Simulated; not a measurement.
## Run report: C4HSi4, geometry relaxation (part 4 of 4)

The same run, continued: C4HSi4 (slab, 9 atoms in the cell); DFT PBEsol, scalar-relativistic, plane waves, PAW, spin-polarised; cutoff 420 eV, 9×9×1 k-mesh, Gaussian smearing of 0.05 eV, collinear spins. The structure derives from an entry of the Crystallography Open Database. The input holds or restrains some coordinates. It belongs to a series of runs on one base structure; here: H put at a top Si site.

Geometry of the input (Å; fractional positions):
```
3.0806  0.0000  0.0000
0.0000  3.0806  0.0000
0.0000  0.0000  26.6241
C  0.0000  0.5000  0.3193
Si 0.5000  0.5000  0.3602
C  0.5000  0.0000  0.4011
Si 0.0000  0.0000  0.4420
C  0.0000  0.5000  0.4831
Si 0.5000  0.5000  0.5238
C  0.5000  0.0000  0.5646
Si 0.0000  0.0000  0.6062
H  0.0000  0.0000  0.6595
```

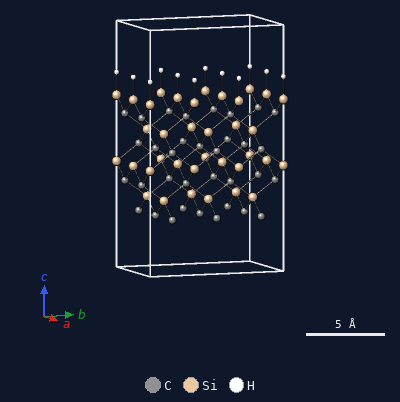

**Figure 1.** The geometry at step 3 of the log (ball-and-stick view of the 2 × 3 repeat of the cell, with the vacuum cut short, seen slightly off an axis).

**Output, continued**
```
Work function:   Φ+ = 3.5973 eV   Φ− = 6.7367 eV
Levels:          The Fermi level and band energies are counted from a zero that moves with the ramp; work functions are not
--- Per-component energies (eV) ---
  E_band       = -215.621852
  E_kinetic    = 539.332741
  E_local      = -20205.407850  (includes V_loc(G=0)·N_el)
  E_nonlocal   = 210.568003
  E_hartree    = 9856.778454
  E_xc         = -420.913600
  E_vxc        = -439.537087  (∫ρ·V_xc dr)
  E_paw        = -2376.641810  (= ΣΔE_a)
  E_vpaw       = -36.314459  (= ΣTr[D̂ρ^β])
  E_aug_tail   = -0.001119  (compensation charges beyond the density's cutoff)
  E_efield     = 0.009707  (sawtooth field / dipole correction)
  E_vefield    = 2.180868  (∫n·V_field dr)
  E_ewald      = 8911.207137
  E_core_change = 0.210645  (= ΣΔE_core)
  E_smearing   = -0.001343  (= −TS)
  E_closure    = 0.000000  (closes the sum)
  Σ components = -3484.859034   (vs F -3484.859034, Δ=0.00e0)
--- Forces (eV/Å), atoms counted from 1 ---
  atom   1  C      0.00000000     0.00000000     2.10904378
  atom   2  Si     0.00000000     0.00000000    -2.45073678
  atom   3  C      0.00000000     0.00000000     0.76618396
  atom   4  Si     0.00000000     0.00000000    -0.41622678
  atom   5  C      0.00000000     0.00000000    -0.00928880
  atom   6  Si     0.00000000     0.00000000     0.00338783
  atom   7  C      0.00000000     0.00000000     0.00050693
  atom   8  Si     0.00000000     0.00000000    -0.00051304
  atom   9  H      0.00000000     0.00000000    -0.00237046
  max |Σ_I F_I| component: 1.34e-5 eV/Å
--- Band table (eV; the first three rows and the last of 50) ---
  k-point 0 ↑: bands = ["-16.2912", "-15.1121", "-13.4832", "-11.0767", "-9.0336", "-6.5977", "-4.5600", "-4.3316", "-4.1034", "-3.3286", "-3.1179", "-2.7292", "-2.1972", "-1.8658", "-0.9684", "-0.6503", "0.6878", "1.3718", "1.6813", "2.7644", "3.4385", "3.8294", "4.3081", "4.7329", "5.0550", "5.4746"]
  k-point 1 ↑: bands = ["-16.1348", "-14.9654", "-13.3617", "-11.0159", "-8.9272", "-6.6514", "-5.1561", "-4.5635", "-4.2262", "-3.9210", "-3.2391", "-2.8035", "-2.2995", "-2.1466", "-0.8983", "-0.6444", "0.9720", "1.1183", "1.8051", "3.1300", "3.5797", "4.3172", "4.4550", "4.7323", "5.2538", "6.0889"]
  k-point 2 ↑: bands = ["-15.6734", "-14.5389", "-13.0338", "-10.9204", "-8.6564", "-7.3746", "-6.2146", "-5.5245", "-4.7978", "-3.9293", "-3.4216", "-2.9946", "-2.6559", "-2.0268", "-1.0027", "-0.6482", "0.3178", "0.7423", "2.1672", "3.4242", "3.8123", "4.7655", "5.3154", "6.0045", "6.1996", "6.3403"]
  k-point 24 ↓: bands = ["-12.1795", "-11.6053", "-11.0783", "-8.8875", "-8.7580", "-8.4871", "-8.0680", "-7.2226", "-6.0388", "-5.7538", "-4.9888", "-4.9255", "-4.8231", "-4.3353", "-3.5451", "-2.1281", "-0.5908", "-0.1335", "1.4600", "2.7867", "3.5659", "3.8884", "4.4911", "4.6153", "5.6384", "6.1747"]
--- Relaxed structure (5 steps of the walk, 5 accepted, 0 SCFs on fresh bases) ---
  F+E_penalty+E_count = -3484.85903419 eV   max|allowed force component| = 9.289e-3 eV/Å
  atoms:
    - { symbol: C, position: [0.0, 0.5, 0.3192590629] }
    - { symbol: Si, position: [0.5, 0.5, 0.3601679335] }
    - { symbol: C, position: [0.5, 0.0, 0.40107680419999997] }
    - { symbol: Si, position: [0.0, 0.0, 0.4419856749] }
    - { symbol: C, position: [0.0, 0.5, 0.48388564217918223] }
    - { symbol: Si, position: [0.5, 0.5, 0.523949799102626] }
    - { symbol: C, position: [0.5, 0.0, 0.5658213545187634] }
    - { symbol: Si, position: [0.0, 0.0, 0.6042149103432054] }
    - { symbol: H, position: [0.0, 0.0, 0.6601916730450142] }
--- Löwdin populations: 9 sites ---
  site symbol       q [e]    m [muB]
     0      C      4.4304     0.7146
     1     Si      2.9979    -0.0184
     2      C      4.9425     0.0717
     3     Si      2.9710     0.0091
     4      C      4.9643     0.0056
     5     Si      2.9486     0.0005
     6      C      4.9243     0.0011
     7     Si      3.4144    -0.0004
     8      H      1.0221    -0.0002
  spilling = 0.011654 (of n_electrons = 33.000000)
```

**File populations.tsv**
```
# site	symbol	l	j	q_up	q_dn
# orbitals = lowdin
# n_electrons = 33.000000
# spilling = 0.011654
0	C	0_2S	-	0.760225	0.661111
0	C	1_2P	-	1.812269	1.196757
1	Si	0_3S	-	0.454627	0.458532
1	Si	1_3P	-	1.035102	1.049594
2	C	0_2S	-	0.592677	0.584263
2	C	1_2P	-	1.914394	1.851144
3	Si	0_3S	-	0.459905	0.457148
3	Si	1_3P	-	1.030154	1.023791
4	C	0_2S	-	0.579825	0.580414
4	C	1_2P	-	1.905098	1.898949
5	Si	0_3S	-	0.461032	0.460751
5	Si	1_3P	-	1.013530	1.013329
6	C	0_2S	-	0.577763	0.577625
6	C	1_2P	-	1.884973	1.883975
7	Si	0_3S	-	0.502590	0.502674
7	Si	1_3P	-	1.204383	1.204748
8	H	0_1S	-	0.510943	0.511121
```

**Trajectory as extended XYZ (Å, eV, eV/Å), 5 frames, from step=1 to step=5**
```
9
Lattice="3.0806 0.0000 0.0000 0.0000 3.0806 0.0000 0.0000 0.0000 26.6241" Properties=species:S:1:pos:R:3:forces:R:3 step=1 energy=-3484.74720
C     0.0000    1.5403    8.5000    0.0000   0.0000   2.0898
Si    1.5403    1.5403    9.5892    0.0000   0.0000  -2.4103
C     1.5403    0.0000   10.6783    0.0000   0.0000   0.6770
Si    0.0000    0.0000   11.7675    0.0000   0.0000  -0.5980
C     0.0000    1.5403   12.8618    0.0000   0.0000   0.4334
Si    1.5403    1.5403   13.9470    0.0000   0.0000  -0.3304
C     1.5403    0.0000   15.0307    0.0000   0.0000   1.4619
Si    0.0000    0.0000   16.1396    0.0000   0.0000  -2.7308
H     0.0000    0.0000   17.5596    0.0000   0.0000   1.4078
9
Lattice="3.0806 0.0000 0.0000 0.0000 3.0806 0.0000 0.0000 0.0000 26.6241" Properties=species:S:1:pos:R:3:forces:R:3 step=2 energy=-3484.83896
C     0.0000    1.5403    8.5000    0.0000   0.0000   2.0957
Si    1.5403    1.5403    9.5892    0.0000   0.0000  -2.4245
C     1.5403    0.0000   10.6783    0.0000   0.0000   0.7069
Si    0.0000    0.0000   11.7675    0.0000   0.0000  -0.4994
C     0.0000    1.5403   12.8711    0.0000   0.0000   0.2319
Si    1.5403    1.5403   13.9489    0.0000   0.0000  -0.3257
C     1.5403    0.0000   15.0395    0.0000   0.0000   0.7580
Si    0.0000    0.0000   16.0984    0.0000   0.0000  -1.0189
H     0.0000    0.0000   17.5626    0.0000   0.0000   0.4728
9
Lattice="3.0806 0.0000 0.0000 0.0000 3.0806 0.0000 0.0000 0.0000 26.6241" Properties=species:S:1:pos:R:3:forces:R:3 step=3 energy=-3484.85891
C     0.0000    1.5403    8.5000    0.0000   0.0000   2.1083
Si    1.5403    1.5403    9.5892    0.0000   0.0000  -2.4469
C     1.5403    0.0000   10.6783    0.0000   0.0000   0.7548
Si    0.0000    0.0000   11.7675    0.0000   0.0000  -0.4489
C     0.0000    1.5403   12.8800    0.0000   0.0000   0.0401
Si    1.5403    1.5403   13.9481    0.0000   0.0000  -0.0403
C     1.5403    0.0000   15.0602    0.0000   0.0000   0.0346
Si    0.0000    0.0000   16.0830    0.0000   0.0000  -0.0060
H     0.0000    0.0000   17.5730    0.0000   0.0000   0.0030
9
Lattice="3.0806 0.0000 0.0000 0.0000 3.0806 0.0000 0.0000 0.0000 26.6241" Properties=species:S:1:pos:R:3:forces:R:3 step=4 energy=-3484.85895
C     0.0000    1.5403    8.5000    0.0000   0.0000   2.1072
Si    1.5403    1.5403    9.5892    0.0000   0.0000  -2.4469
C     1.5403    0.0000   10.6783    0.0000   0.0000   0.7562
Si    0.0000    0.0000   11.7675    0.0000   0.0000  -0.4503
C     0.0000    1.5403   12.8800    0.0000   0.0000   0.0424
Si    1.5403    1.5403   13.9481    0.0000   0.0000  -0.0396
C     1.5403    0.0000   15.0602    0.0000   0.0000   0.0349
Si    0.0000    0.0000   16.0830    0.0000   0.0000  -0.0064
H     0.0000    0.0000   17.5730    0.0000   0.0000   0.0027
9
Lattice="3.0806 0.0000 0.0000 0.0000 3.0806 0.0000 0.0000 0.0000 26.6241" Properties=species:S:1:pos:R:3:forces:R:3 step=5 energy=-3484.85903
C     0.0000    1.5403    8.5000    0.0000   0.0000   2.1090
Si    1.5403    1.5403    9.5892    0.0000   0.0000  -2.4507
C     1.5403    0.0000   10.6783    0.0000   0.0000   0.7662
Si    0.0000    0.0000   11.7675    0.0000   0.0000  -0.4162
C     0.0000    1.5403   12.8830    0.0000   0.0000  -0.0093
Si    1.5403    1.5403   13.9497    0.0000   0.0000   0.0034
C     1.5403    0.0000   15.0645    0.0000   0.0000   0.0005
Si    0.0000    0.0000   16.0867    0.0000   0.0000  -0.0005
H     0.0000    0.0000   17.5770    0.0000   0.0000  -0.0024
```

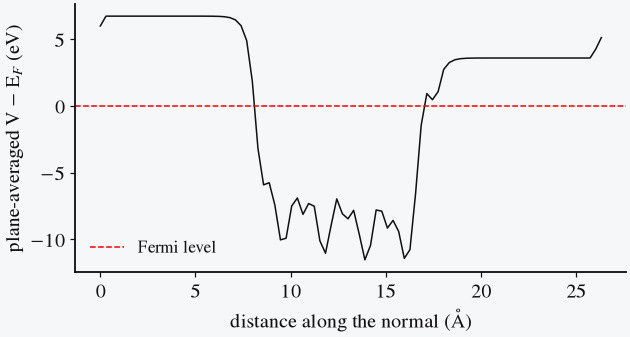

**Figure 2.** Plane average of the electrostatic potential energy of an electron across the cell, from the Fermi level. The vacuum level lies 3.60 eV above the Fermi level on the upper side and 6.74 eV on the lower.

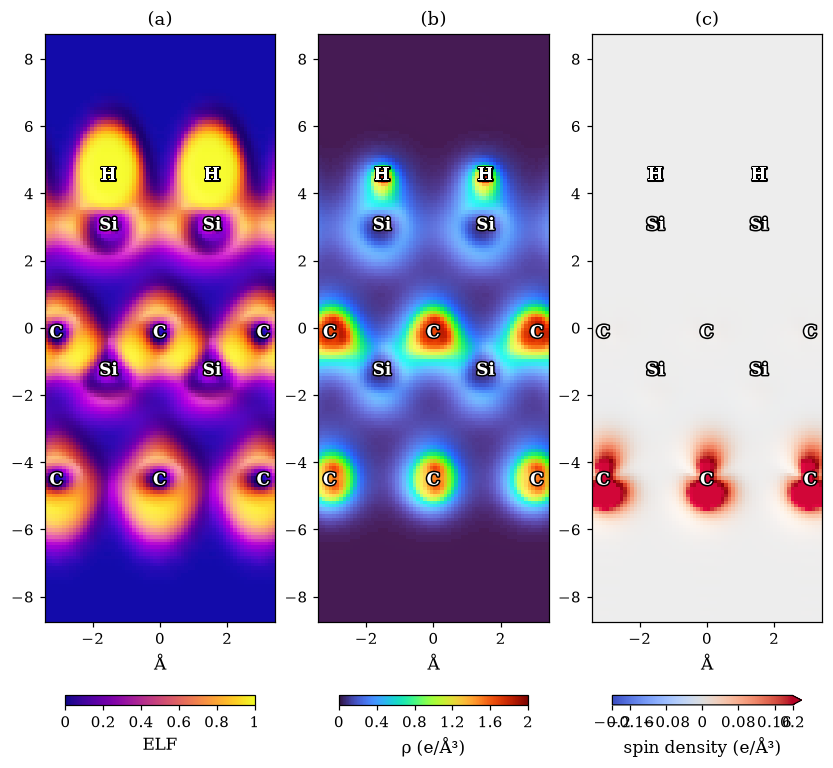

**Figure 3.** (a) ELF; (b) valence pseudo-density; (c) spin density (up minus down) on the (100) plane of the calculation cell, a cut from vacuum to vacuum. Atoms in the plane: C, Si and H. Si–H (1.49 Å): ρ is about 0.73 e/Å³ halfway; the ELF climbs to about 1 towards the hydrogen, as it does in any bond to H (a covalent bond by its length). The density dies away to nearly zero in the vacuum. The largest spin moments sit on C: +0.4 μB in one cell of 9 atoms. The cell of the calculation (9 atoms) carries 0.8 μB net. The plotted fields are those of the smooth pseudo-waves, so they aren't physical inside the PAW spheres.

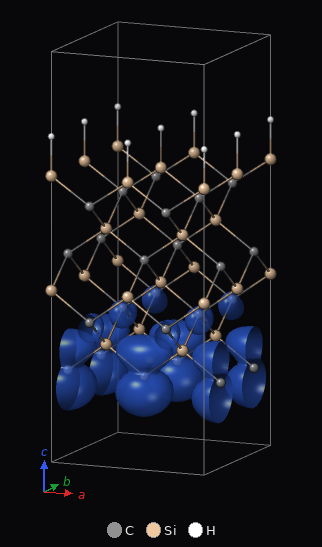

**Figure 4.** Isosurfaces of the spin density (up minus down) at +0.02 (blue) and −0.02 e/Å³ (red), seen slightly off an axis. Sticks mark near contacts. The largest spin moments sit on C: +0.4 μB in one cell of 9 atoms. The cell of the calculation (9 atoms) carries 0.8 μB net. Only one sign reaches the isovalue.

Timing: the PBEsol relaxation behind this (9 atoms in its input) took 3 min of wall time on 2 threads of Intel Xeon 6975P-C (Granite Rapids), with a peak memory of 0.97 GiB. Command: `dft run input.yaml --threads 2 --pin off --max-ram 5120MiB --backend cpu --events-out ev --progress --plain --runs-dir out`. The host was shared, and the program was a development build.
